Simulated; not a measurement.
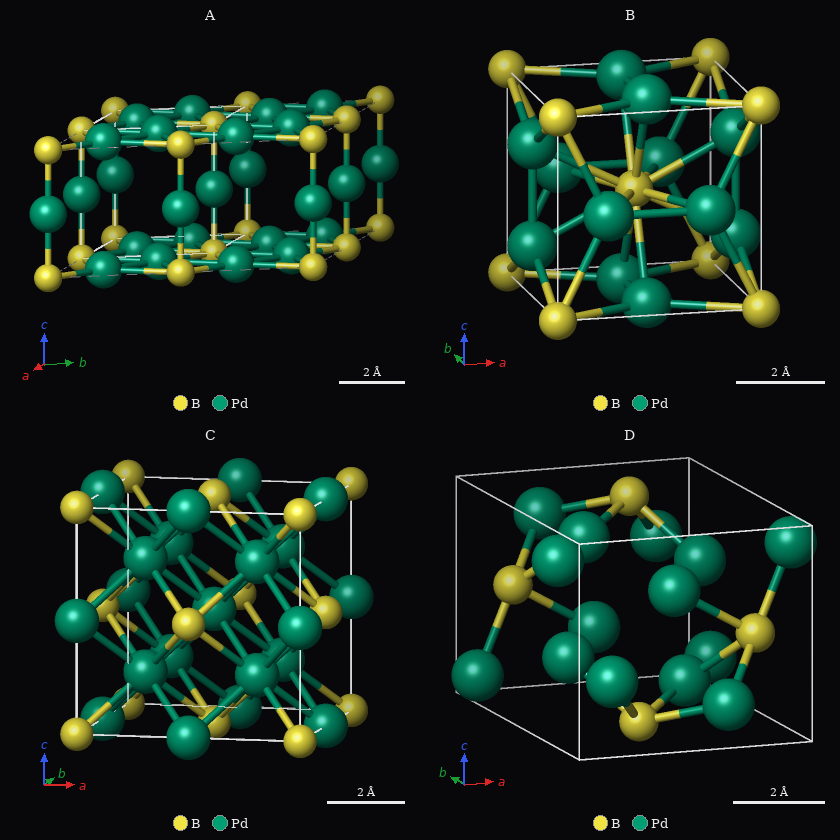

Four structures of BPd3, each relaxed to rest (conventional cells in solid outline, small ones repeated, each panel with its own scale). Method: DFT PBE, scalar-relativistic, plane waves, PAW, without spin polarisation.

Question: What are the structures shown?

Answer: A: 4 atoms a cell on a primitive hexagonal lattice, P6/mmm; B: Cr₃Si (A15) type, Pm-3n; C: D0₃ (BiF₃ or Fe₃Al type), Fm-3m; D: 16 atoms a cell on a primitive orthorhombic lattice, Pnma.

Question: Rank them by energy, lowest first.

Answer: D, then A (+628 meV/atom), C (+677 meV/atom) and B (+918 meV/atom), energies at zero smearing.

Question: Collect the results in a table.

Answer:
| panel | structure | E − E(lowest) (meV/atom) | volume (Å³/atom) | gap (eV) |
| --- | --- | --- | --- | --- |
| D | Pnma | 0 | 13.0 | metal |
| A | P6/mmm | 628 | 15.8 | metal |
| C | Fm-3m | 677 | 13.4 | metal |
| B | Pm-3n | 918 | 13.8 | metal |

Some of these may be structure types tried for this composition rather than known phases, and the most stable form need not be among them. Gaps are taken on the k-mesh or band path of each run.

Timing: 4 timed runs behind this (PBE cell relaxation; inputs of 4 to 16 atoms) took 46 s to 4 min of wall time each, on 1 to 4 threads of various Arm Neoverse and Intel Xeon processors. The hosts were shared with other jobs. The program was a development build.
